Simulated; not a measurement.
# NbN: under pressure

This session takes NbN and sets out to compute its response and put it under pressure.

Method: DFT LDA, scalar-relativistic, plane waves, PAW.

5 further runs of the same task are left out: 1 that didn't finish, 4 set aside as unsound or not needed.

### Step 1. The structure to begin with

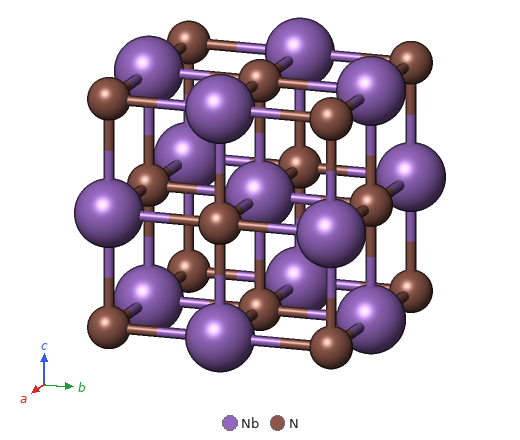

Start, viewed slightly off an axis; niobium purple, nitrogen brown. Atoms on the faces are drawn again on the opposite ones. The cell drawn here is the conventional one.

Structure file:

```
Nb N
1.0
     0.00000    2.17855    2.17855
     2.17855    0.00000    2.17855
     2.17855    2.17855    0.00000
Nb N
1 1
Direct
  0.50000 0.50000 0.50000
  0.00000 0.00000 0.00000
```

This cell was relaxed beforehand with the same method: volume 10.34 Å³/atom, gap on the mesh none (metal).

### Step 2. The cell under 25 GPa

At a set pressure the run lowers the enthalpy E + PV, so the energy alone may rise along the way.

Input file input.yaml:

```yaml
crystal:
  lattice:
    - [0.0, 2.1785468752, 2.1785468752]
    - [2.1785468752, 0.0, 2.1785468752]
    - [2.1785468752, 2.1785468752, 0.0]
  atoms:
    - { symbol: Nb, position: [0.5, 0.5, 0.5] }
    - { symbol: "N", position: [0.0, 0.0, 0.0] }
basis:
  ecutwfc: 420
kpoints:
  mp_grid: { grid: [16, 16, 16] }
hamiltonian:
  xc: lda
scf:
  occupations: { method: fermi_dirac, width: 0.15 }
output:
  forces: true
  stress: true
  eigenvalues: true
relax:
  adjacent_minimum: "off"
  f_tol: 0.001
  max_steps: 60
  cell: { stress_tol: 0.02, p_target: 25.0 }
```

Run with:

```sh
$ dft run input.yaml --threads 1 --pin off --max-ram 3072MiB --backend cpu --events-out ev --progress --plain --runs-dir out
```

What it wrote:

```text
Warning: RAYON_NUM_THREADS=1 ignored (pool sized by the plan → 1); use --threads N
Engine: dft, x86_64-unknown-linux-gnu
Pseudopotentials: kind: paw
Pseudopotential: Nb, paw, valence charge 13, recommended cutoff 420 eV (normal), Nb.paw
Pseudopotential: N, paw, valence charge 5, recommended cutoff 420 eV (normal), N.paw
Functional definition: SPW92
  exchange = slater_x
  correlation = pw_c
Crystal: 2 atoms, lattice volume = 20.679 Å³
Basis set: ecut = 420 eV, 411 PW (Γ)
Bands: 13, of which v1, the nominal top of the filled ones, is band 9 counted from 1 (8 counted from 0)
Symmetry: 48 space group operations
Space group: Fm-3m (ITA 225), of the structure as read, at distance tolerance 2.7e-5 Å
k-points: 145 of 4096
Non-local potential: Nb, projectors of the file, l = 0: 3, l = 1: 2, l = 2: 2, l = 3: 1
Non-local potential: N, projectors of the file, l = 0: 2, l = 1: 2, l = 2: 1
PAW form: soft (Blöchl's): semilocal exchange-correlation on the pseudo side does not see the compensation charge
PAW frozen core: Nb, regenerated for the run's functional, and the local potential with it (the file was generated under x = pbe(κ = 0.804, μ = 0.2195149727645171), c = pbe(β = 0.06672455060314922))
PAW frozen core: N, regenerated for the run's functional, and the local potential with it (the file was generated under x = pbe(κ = 0.804, μ = 0.2195149727645171), c = pbe(β = 0.06672455060314922))
PAW one-centre angular grid: Nb, 590 points (default); XC on 64 Gauss nodes
PAW one-centre angular grid: N, 110 points (default); XC on 64 Gauss nodes
Initial density: superposition of atomic densities (neutral atoms: chi_scale 0, normalization atom), corrected by the library's trained network
Initial wavefunctions: pseudopotential atomic-orbital guess
Functional: x = slater, c = lda
SCF iter   1: F=—  HF=-4818.950875 eV  |F-HF|=—  |Δ(HF+E_count)|=         —  Δρ=9.12e-3  dr2=1.32e-2  ethr=1.77e-3  ⟨swp⟩=5.1  Hψ=21844  notcnv=0  defer=7
automatic band count: the SCF goes on with 17 bands, as 13 were too few: the levels above may hold too much charge
preconditioner: auto → none  [metal: Δε(μ)=0.010 eV  Ē_g=15.221 eV  σ=0.150 eV  W_gap=0.02  n_scr=8 (ndim 8)  ℏωp=25.8 eV  f_vac=0.000  D(μ)=0.94/eV (n_scr^D=8)  sad-step TF]
SCF iter   2: F=—  HF=-4818.949375 eV  |F-HF|=—  |Δ(HF+E_count)|=   1.50e-3  Δρ=6.09e-3  dr2=7.05e-3  ethr=7.34e-5  ⟨swp⟩=1.0  Hψ=3625  notcnv=0  defer=7
SCF iter   3: F=—  HF=-4818.947840 eV  |F-HF|=—  |Δ(HF+E_count)|=   1.54e-3  Δρ=9.56e-4  dr2=6.70e-5  ethr=3.92e-5  ⟨swp⟩=1.2  Hψ=2400  notcnv=0  defer=7
SCF iter   4: F=—  HF=-4818.947815 eV  |F-HF|=—  |Δ(HF+E_count)|=   2.46e-5  Δρ=2.39e-4  dr2=1.20e-5  ethr=3.72e-7  ⟨swp⟩=2.0  Hψ=3656  notcnv=0  defer=7
SCF iter   5: F=—  HF=-4818.947810 eV  |F-HF|=—  |Δ(HF+E_count)|=   4.48e-6  Δρ=4.08e-5  dr2=2.25e-7  ethr=6.64e-8  ⟨swp⟩=2.2  Hψ=3434  notcnv=0  defer=7
SCF iter   6: F=-4818.947810 eV  HF=-4818.947810 eV  |F-HF|=2.36e-10  |Δ(HF+E_count)|=   5.29e-8  Δρ=2.90e-6  dr2=2.63e-10  ethr=5.56e-10  ⟨swp⟩=6.7  Hψ=10669  notcnv=0
SCF 1 converged in 6 iterations: F = -4818.947810 eV  dr2 = 2.63e-10
relax step   1: F+E_penalty+E_count = -4818.94781044 eV  Δ(F+E_penalty+E_count) = +0.000e0 eV  max|allowed force component| = 1.055e-29 eV/Å  Δτ_max = 0.0000 Å  P = +0.004 GPa  Ω = 20.679 Å³  (6 SCF iters, dr2 threshold 1.00e-7 eV, accepted)
Crystal: 2 atoms, lattice volume = 18.814 Å³
Basis set: ecut = 420 eV, 339 PW (Γ)
Bands: 17, of which v1, the nominal top of the filled ones, is band 9 counted from 1 (8 counted from 0)
Initial density: handed on by an earlier stage of this run
Initial wavefunctions: those handed on with the density
iter 1 solved again at ethr=5.68e-4 eV; its pass at ethr=3.10e-3 eV (dr2=1.02e-1 eV) is discarded
SCF iter   1: F=—  HF=-4818.761238 eV  |F-HF|=—  |Δ(HF+E_count)|=         —  Δρ=2.37e-2  dr2=1.02e-1  ethr=5.68e-4  ⟨swp⟩=1.1  Hψ=16552  notcnv=0
preconditioner: auto → none  [metal: Δε(μ)=0.019 eV  Ē_g=25.638 eV  σ=0.150 eV  W_gap=0.03  n_scr=8 (ndim 8)  ℏωp=34.2 eV  f_vac=0.000  D(μ)=0.83/eV (n_scr^D=8)]
SCF iter   2: F=—  HF=-4818.739669 eV  |F-HF|=—  |Δ(HF+E_count)|=   2.16e-2  Δρ=9.22e-3  dr2=1.77e-2  ethr=5.68e-4  ⟨swp⟩=1.5  Hψ=2558  notcnv=0
SCF iter   3: F=—  HF=-4818.735366 eV  |F-HF|=—  |Δ(HF+E_count)|=   4.30e-3  Δρ=1.20e-3  dr2=1.91e-4  ethr=9.85e-5  ⟨swp⟩=1.0  Hψ=2488  notcnv=0
SCF iter   4: F=—  HF=-4818.735331 eV  |F-HF|=—  |Δ(HF+E_count)|=   3.50e-5  Δρ=1.67e-4  dr2=3.06e-6  ethr=1.06e-6  ⟨swp⟩=2.1  Hψ=3083  notcnv=0
iter 5 did not close the SCF: its close was put off for the readings that it lacked (scf_convergence_deferred on its scf_iter line)
SCF iter   5: F=-4818.735331 eV  HF=-4818.735331 eV  |F-HF|=3.98e-9  |Δ(HF+E_count)|=   4.27e-7  Δρ=2.03e-5  dr2=2.17e-8  ethr=1.70e-8  ⟨swp⟩=2.7  Hψ=3944  notcnv=0
SCF iter   6: F=-4818.735331 eV  HF=-4818.735331 eV  |F-HF|=3.13e-10  |Δ(HF+E_count)|=   9.41e-9  Δρ=2.04e-6  dr2=4.28e-10  ethr=1.20e-10  ⟨swp⟩=2.3  Hψ=7305  notcnv=0
SCF 2 converged in 6 iterations: F = -4818.735331 eV  dr2 = 4.28e-10
relax step   2: F+E_penalty+E_count = -4818.73533054 eV  Δ(F+E_penalty+E_count) = +2.125e-1 eV  max|allowed force component| = 6.127e-29 eV/Å  Δτ_max = 0.0000 Å  P = +40.904 GPa  Ω = 18.814 Å³  energy of the carried Pulay correction = +6.777e-3 eV  (6 SCF iters, dr2 threshold 2.00e-7 eV, accepted)
Crystal: 2 atoms, lattice volume = 19.498 Å³
iter 1 solved again at ethr=1.01e-4 eV; its pass at ethr=3.10e-3 eV (dr2=1.81e-2 eV) is discarded
SCF iter   1: F=—  HF=-4818.873836 eV  |F-HF|=—  |Δ(HF+E_count)|=         —  Δρ=9.68e-3  dr2=1.81e-2  ethr=1.01e-4  ⟨swp⟩=1.1  Hψ=14383  notcnv=0
preconditioner: auto → none  [metal: Δε(μ)=0.009 eV  Ē_g=25.198 eV  σ=0.150 eV  W_gap=0.02  n_scr=8 (ndim 8)  ℏωp=33.6 eV  f_vac=0.000  D(μ)=0.88/eV (n_scr^D=8)]
SCF iter   2: F=—  HF=-4818.870144 eV  |F-HF|=—  |Δ(HF+E_count)|=   3.69e-3  Δρ=3.91e-3  dr2=3.37e-3  ethr=1.00e-4  ⟨swp⟩=1.0  Hψ=2465  notcnv=0
SCF iter   3: F=—  HF=-4818.869363 eV  |F-HF|=—  |Δ(HF+E_count)|=   7.80e-4  Δρ=4.87e-4  dr2=3.29e-5  ethr=1.87e-5  ⟨swp⟩=1.1  Hψ=2532  notcnv=0
SCF iter   4: F=—  HF=-4818.869360 eV  |F-HF|=—  |Δ(HF+E_count)|=   3.80e-6  Δρ=7.24e-5  dr2=5.66e-7  ethr=1.83e-7  ⟨swp⟩=2.0  Hψ=2908  notcnv=0
iter 5 did not close the SCF: its close was put off for the readings that it lacked (scf_convergence_deferred on its scf_iter line)
SCF iter   5: F=-4818.869360 eV  HF=-4818.869360 eV  |F-HF|=1.03e-9  |Δ(HF+E_count)|=   4.39e-8  Δρ=6.45e-6  dr2=1.55e-9  ethr=3.15e-9  ⟨swp⟩=2.5  Hψ=3757  notcnv=0
SCF iter   6: F=-4818.869360 eV  HF=-4818.869360 eV  |F-HF|=1.36e-11  |Δ(HF+E_count)|=   1.46e-9  Δρ=4.87e-7  dr2=2.27e-11  ethr=8.59e-12  ⟨swp⟩=1.2  Hψ=6079  notcnv=0
SCF 3 converged in 6 iterations: F = -4818.869360 eV  dr2 = 2.27e-11
relax step   3: F+E_penalty+E_count = -4818.86935962 eV  Δ(F+E_penalty+E_count) = -1.340e-1 eV  max|allowed force component| = 5.114e-29 eV/Å  Δτ_max = 0.0000 Å  P = +23.600 GPa  Ω = 19.498 Å³  energy of the carried Pulay correction = +4.219e-3 eV  (6 SCF iters, dr2 threshold 2.00e-7 eV, accepted)
[... 12 lines left out ...]
relax step   4: F+E_penalty+E_count = -4818.86091083 eV  Δ(F+E_penalty+E_count) = +8.449e-3 eV  max|allowed force component| = 3.787e-29 eV/Å  Δτ_max = 0.0000 Å  P = +24.933 GPa  Ω = 19.440 Å³  energy of the carried Pulay correction = +4.430e-3 eV  (6 SCF iters, dr2 threshold 2.00e-7 eV, accepted)
[... 14 lines left out ...]
relax step   5: F+E_penalty+E_count = -4818.86047249 eV  Δ(F+E_penalty+E_count) = +4.383e-4 eV  max|allowed force component| = 3.106e-30 eV/Å  Δτ_max = 0.0000 Å  P = +25.000 GPa  Ω = 19.437 Å³  energy of the carried Pulay correction = +4.440e-3 eV  (7 SCF iters, dr2 threshold 1.13e-8 eV, accepted)
[... 11 lines left out ...]
relax step   6: F+E_penalty+E_count = -4818.85724800 eV  Δ(F+E_penalty+E_count) = +3.224e-3 eV  max|allowed force component| = 6.640e-30 eV/Å  Δτ_max = 0.0000 Å  P = +24.720 GPa  Ω = 19.437 Å³  stress off target by 2.80e-1 GPa  SCF on the basis re-selected at this cell (its energy is not comparable with the rows above)  (6 SCF iters)
[... 14 lines left out ...]
relax step   7: F+E_penalty+E_count = -4818.85543965 eV  Δ(F+E_penalty+E_count) = +1.808e-3 eV  max|allowed force component| = 5.407e-30 eV/Å  Δτ_max = 0.0000 Å  P = +25.000 GPa  Ω = 19.426 Å³  energy of the carried Pulay correction = +4.274e-5 eV  (6 SCF iters, dr2 threshold 1.96e-7 eV, accepted)
iter 1 solved again at ethr=5.20e-8 eV; its pass at ethr=3.10e-3 eV (dr2=9.37e-6 eV) is discarded
SCF iter   1: F=—  HF=-4818.855391 eV  |F-HF|=—  |Δ(HF+E_count)|=         —  Δρ=4.93e-6  dr2=9.41e-10  ethr=5.20e-8  ⟨swp⟩=3.0  Hψ=18065  notcnv=0
eigensolver tolerance schedule: the retry pair's looser diagonalisation over-reported the residual by 9952.94 of it (diagonalisation noise at 0.20 of the residual, at the tolerance the schedule requests for it); recorded, not acted on — ethr = c·dr2/N_el stays at c = 1.0e-1
SCF iter   2: F=—  HF=-4818.855390 eV  |F-HF|=—  |Δ(HF+E_count)|=   8.19e-7  Δρ=2.19e-6  dr2=1.11e-10  ethr=5.23e-12  ⟨swp⟩=2.8  Hψ=4300  notcnv=0
SCF iter   3: F=—  HF=-4818.855390 eV  |F-HF|=—  |Δ(HF+E_count)|=  5.37e-11  Δρ=4.04e-7  dr2=4.46e-12  ethr=1.00e-12  ⟨swp⟩=1.2  Hψ=2632  notcnv=0
iter 4 did not close the SCF: its close was put off for the readings that it lacked (scf_convergence_deferred on its scf_iter line)
SCF iter   4: F=-4818.855390 eV  HF=-4818.855390 eV  |F-HF|=0.00e0  |Δ(HF+E_count)|=  9.09e-13  Δρ=3.94e-8  dr2=1.03e-13  ethr=1.00e-12  ⟨swp⟩=1.0  Hψ=2465  notcnv=0
iter 5 did not close the SCF: its close was put off for the readings that it lacked (scf_convergence_deferred on its scf_iter line)
SCF iter   5: F=-4818.855390 eV  HF=-4818.855390 eV  |F-HF|=9.09e-13  |Δ(HF+E_count)|=  9.09e-13  Δρ=8.18e-9  dr2=4.68e-15  ethr=1.00e-12  ⟨swp⟩=1.0  Hψ=2465  notcnv=0
iter 6 did not close the SCF: its close was put off for the readings that it lacked (scf_convergence_deferred on its scf_iter line)
SCF iter   6: F=-4818.855390 eV  HF=-4818.855390 eV  |F-HF|=0.00e0  |Δ(HF+E_count)|=  9.09e-13  Δρ=2.16e-9  dr2=9.25e-16  ethr=1.00e-12  ⟨swp⟩=1.0  Hψ=2465  notcnv=0
iter 7 did not close the SCF: its close was put off for the readings that it lacked (scf_convergence_deferred on its scf_iter line)
SCF iter   7: F=-4818.855390 eV  HF=-4818.855390 eV  |F-HF|=9.09e-13  |Δ(HF+E_count)|=    0.00e0  Δρ=5.29e-10  dr2=6.00e-17  ethr=1.00e-12  ⟨swp⟩=1.0  Hψ=2465  notcnv=0
SCF iter   8: F=-4818.855390 eV  HF=-4818.855390 eV  |F-HF|=9.09e-13  |Δ(HF+E_count)|=  1.82e-12  Δρ=2.13e-10  dr2=9.32e-18  ethr=1.00e-12  ⟨swp⟩=1.3  Hψ=5590  notcnv=0
SCF 8 converged in 8 iterations: F = -4818.855390 eV  dr2 = 9.32e-18
relax step   8: F+E_penalty+E_count = -4818.85538984 eV  Δ(F+E_penalty+E_count) = +4.981e-5 eV  max|allowed force component| = 7.790e-30 eV/Å  Δτ_max = 0.0000 Å  P = +24.998 GPa  Ω = 19.426 Å³  stress off target by 1.81e-3 GPa  SCF on the basis re-selected at this cell (its energy is not comparable with the rows above)  (8 SCF iters)
basis re-selected at this cell: Δ(F+E_penalty+E_count) = +4.981e-5 eV, ΔP = -0.002 GPa vs the last step (what re-selecting the basis moved, of the pressure what is left beyond the Pulay correction that the steps carried, after the strain that the cell walked since its last selection, with what the two solves' SCF thresholds leave and, on support functions, any second-order correction that the steps lacked; it is no measure of the basis error at this ecutwfc). This SCF's stress stands 1.81e-3 GPa from its target on what of the cell is left free (relax.cell.stress_tol is 2.00e-2 GPa) and its largest allowed force component is 7.79e-30 eV/Å (relax.f_tol is 1.00e-3 eV/Å): within both
SCF converged after 8 iterations
Free energy (F): -4818.855390 eV
Harris-Foulkes:  -4818.855390 eV  (|F-HF|=9.09e-13)
Internal energy: -4818.791957 eV  (E = F + TS)
E sigma→0 (E₀):  -4818.823673 eV
Entropy (-TS):   -0.063433 eV (-31.717 meV/atom)
Fermi energy:    22.346527 eV
--- Per-component energies (eV) ---
  E_band       = 19.539341
  E_kinetic    = 536.436058
  E_local      = -667.779385  (includes V_loc(G=0)·N_el)
  E_nonlocal   = 170.264878
  E_hartree    = 202.756834
  E_xc         = -237.886490
  E_vxc        = -293.868264  (∫ρ·V_xc dr)
  E_paw        = -3083.326741  (= ΣΔE_a)
  E_vpaw       = -131.027725  (= ΣTr[D̂ρ^β])
  E_aug_tail   = 0.000110  (compensation charges beyond the density's cutoff)
  E_ewald      = -1739.762959
  E_core_change = 0.505738  (= ΣΔE_core)
  E_smearing   = -0.063433  (= −TS)
  E_closure    = 0.000000  (closes the sum)
  Σ components = -4818.855390   (vs F -4818.855390, Δ=0.00e0)
--- Forces (eV/Å), atoms counted from 1 ---
  atom   1  Nb     0.00000000    -0.00000000    -0.00000000
  atom   2  N     -0.00000000     0.00000000     0.00000000
  max |Σ_I F_I| component: 1.39e-29 eV/Å
--- Stress (GPa, compression-positive) ---
       24.998188      -0.000000      -0.000000
       -0.000000      24.998188       0.000000
       -0.000000       0.000000      24.998188
  P = ⅓ Tr σ = 24.9982 GPa (249.982 kbar)
--- Band table (eV; the first three rows and the last of 145) ---
  k-point 0: bands = ["-33.8270", "-9.4390", "-9.4390", "-9.4390", "4.3846", "18.7650", "18.7650", "18.7650", "20.0903", "20.0903", "20.0903", "22.1904", "22.1904", "26.5064", "31.6491", "46.7084", "46.7084"]
  k-point 1: bands = ["-33.8194", "-9.5011", "-9.4436", "-9.4436", "4.4899", "18.2497", "18.3496", "18.3496", "20.2595", "20.2595", "20.3903", "22.6499", "22.6499", "26.7314", "31.9440", "45.6394", "46.1219"]
  k-point 2: bands = ["-33.7975", "-9.6744", "-9.4567", "-9.4567", "4.7907", "17.2617", "17.5485", "17.5485", "20.6267", "20.6267", "20.8365", "23.7128", "23.7128", "27.3234", "32.7591", "43.8214", "44.6294"]
  k-point 144: bands = ["-33.5552", "-10.2783", "-10.2783", "-9.9675", "5.8240", "15.1243", "16.0668", "16.0668", "22.2293", "22.2293", "25.6436", "26.5800", "27.5569", "35.0981", "35.0981", "35.2151", "39.7980"]
--- Relaxed structure (6 steps of the walk, 6 accepted, 2 SCFs on fresh bases) ---
  F+E_penalty+E_count = -4818.85538984 eV   max|allowed force component| = 7.790e-30 eV/Å   (the final SCF, on the basis selected at the relaxed cell)
  cell:  # Å, volume = 19.4256 Å³
    - [1.783579249483492e-33, 2.13360748575351, 2.13360748575351]
    - [2.13360748575351, 5.861668217530279e-34, 2.13360748575351]
    - [2.13360748575351, 2.13360748575351, 2.3693479952964492e-33]
  atoms:
    - { symbol: Nb, position: [0.5, 0.5, 0.5] }
    - { symbol: N, position: [1.0590102996948354e-35, -1.4273617082872165e-35, -1.243186003987676e-35] }
```

It took 26 s on 1 thread of Intel Xeon Platinum 8259CL at 2.50GHz (Skylake/Cascade Lake), shared host; peak memory 0.41 GiB.

Relaxation path:

```csv
step,energy from step 1 (eV/cell),largest force component (eV/Å),pressure (GPa),volume (Å³)
1,0.0000,0.0000,0.00,20.68
2,0.2125,0.0000,40.90,18.81
3,0.0784,0.0000,23.60,19.50
4,0.0869,0.0000,24.93,19.44
5,0.0873,0.0000,25.00,19.44
6,0.0906,0.0000,24.72,19.44
7,0.0924,0.0000,25.00,19.43
8,0.0924,0.0000,25.00,19.43
```

Step 1 is the start. Steps 6, 8 each repeat the geometry before them on a plane-wave basis chosen anew, so the energy can jump there without any move.

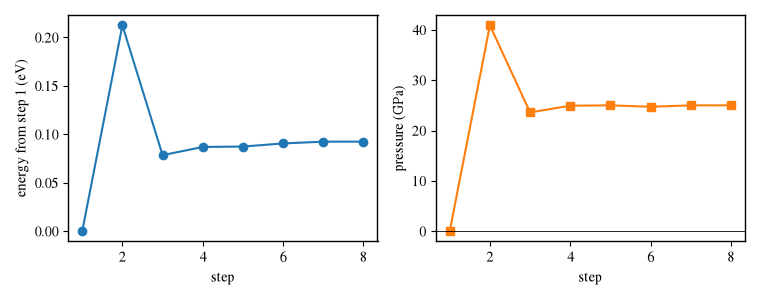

Energy and pressure along the relaxation.

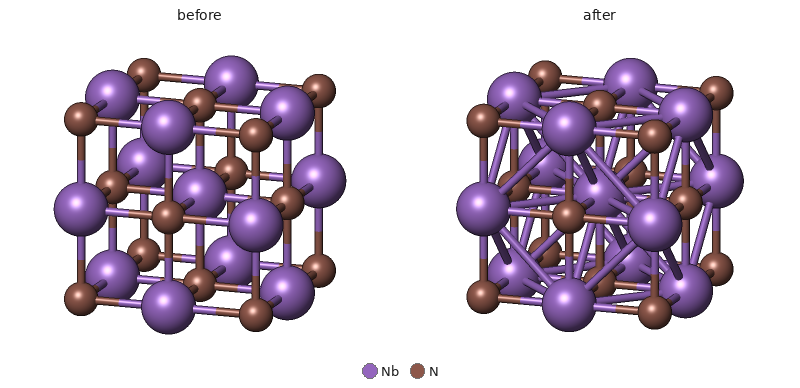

The structure before (left) and after (right) the relaxation, drawn at the same scale. The change is too small to see at this scale.

Lengths and angles in the start's conventional setting:

«Before» is this run's own start.

|  | before | after | change |
| --- | --- | --- | --- |
| a (Å) | 4.357 | 4.267 | -2.1 % |
| b (Å) | 4.357 | 4.267 | -2.1 % |
| c (Å) | 4.357 | 4.267 | -2.1 % |
| volume (Å³/atom) | 10.34 | 9.71 | -6.1 % |
| shortest distance (Å) | 2.179 | 2.134 | -2.1 % |
| space group (0.01 Å) | Fm-3m | Fm-3m | same |

Forces and stress were held to the start's 48 operations: a distortion of lower symmetry was not tested.

(Continued in part 2 of 2.)
